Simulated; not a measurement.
K (cell with a defect)

Input

```
crystal:
  lattice:
    - [-5.236, 5.236, -10.472]
    - [5.236, 10.472, -5.236]
    - [5.236, -5.236, -10.472]
  atoms:
    - { symbol: K, position: [0.7083333333, 0.3333333333, 0.875] }
    - { symbol: K, position: [0.75, 0.0, 0.75] }
    - { symbol: K, position: [0.875, 0.0, 0.375] }
    - { symbol: K, position: [0.8333333333, 0.3333333333, 0.5] }
    - { symbol: K, position: [0.7916666667, 0.6666666667, 0.625] }
    - { symbol: K, position: [0.5, 0.0, 0.5] }
    - { symbol: K, position: [0.4583333333, 0.3333333333, 0.625] }
    - { symbol: K, position: [0.4166666667, 0.6666666667, 0.75] }
    - { symbol: K, position: [0.125, 0.0, 0.625] }
    - { symbol: K, position: [0.0833333333, 0.3333333333, 0.75] }
    - { symbol: K, position: [0.0416666667, 0.6666666667, 0.875] }
    - { symbol: K, position: [0.9583333333, 0.3333333333, 0.125] }
    - { symbol: K, position: [0.9166666667, 0.6666666667, 0.25] }
    - { symbol: K, position: [0.625, 0.0, 0.125] }
    - { symbol: K, position: [0.5833333333, 0.3333333333, 0.25] }
    - { symbol: K, position: [0.5416666667, 0.6666666667, 0.375] }
    - { symbol: K, position: [0.25, 0.0, 0.25] }
    - { symbol: K, position: [0.2083333333, 0.3333333333, 0.375] }
    - { symbol: K, position: [0.1666666667, 0.6666666667, 0.5] }
    - { symbol: K, position: [0.6666666667, 0.6666666667, 0.0] }
    - { symbol: K, position: [0.3333333333, 0.3333333333, 0.0] }
    - { symbol: K, position: [0.2916666667, 0.6666666667, 0.125] }
    - { symbol: K, position: [0.0, 0.0, 0.0] }
basis:
  ecutwfc: 420
kpoints:
  mp_grid: { grid: [2, 2, 2] }
hamiltonian:
  xc: pbesol
scf:
  occupations: { method: gaussian, width: 0.1 }
output:
  forces: true
  stress: true
  eigenvalues: true
  write_density: true
  write_potential: true
  elf: true
  volumetric_format: npy
relax:
  adjacent_minimum: "off"
  f_tol: 0.02
  max_steps: 50
```

Run with:

```sh
dft run input.yaml --threads 4 --pin off --max-ram 9216MiB --backend cpu --events-out ev --progress --plain --runs-dir out
```

The fields are those of the relaxed geometry.

Computed without spin polarisation.

Theory: DFT PBEsol, scalar-relativistic, plane waves, PAW.

What can the converged valence pseudo-density and electron localisation function tell about the bonding?

Answer. K–K (4.40 Å): the density is about 0.02 e/Å³ at the midpoint; the ELF is about 0.15 at the midpoint: no localised pair shows between them.
K–K (4.44 Å): ρ at the midpoint is about 0.02 e/Å³; the ELF is about 0.20 at the midpoint (no localised pair shows between them).
K–K (4.50 Å): ρ is about 0.02 e/Å³ halfway; the ELF is about 0.20 at the midpoint: no localised pair shows between them.

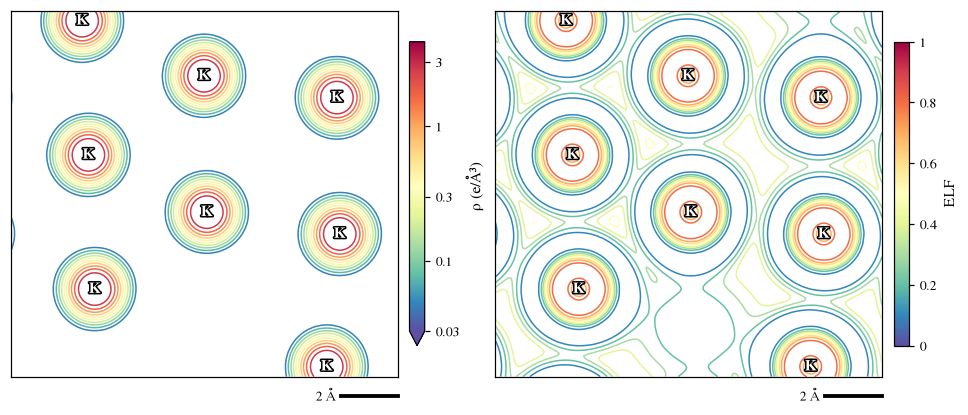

Computed valence pseudo-density and electron localisation function on the (010) plane of the calculation cell, in this order. 

Run time: the PBEsol relaxation behind this (23 atoms in its input) took 3 min of wall time on 4 threads of Arm Neoverse V1, with a peak memory of 4.6 GiB. The host was shared with other jobs. The program was a development build.
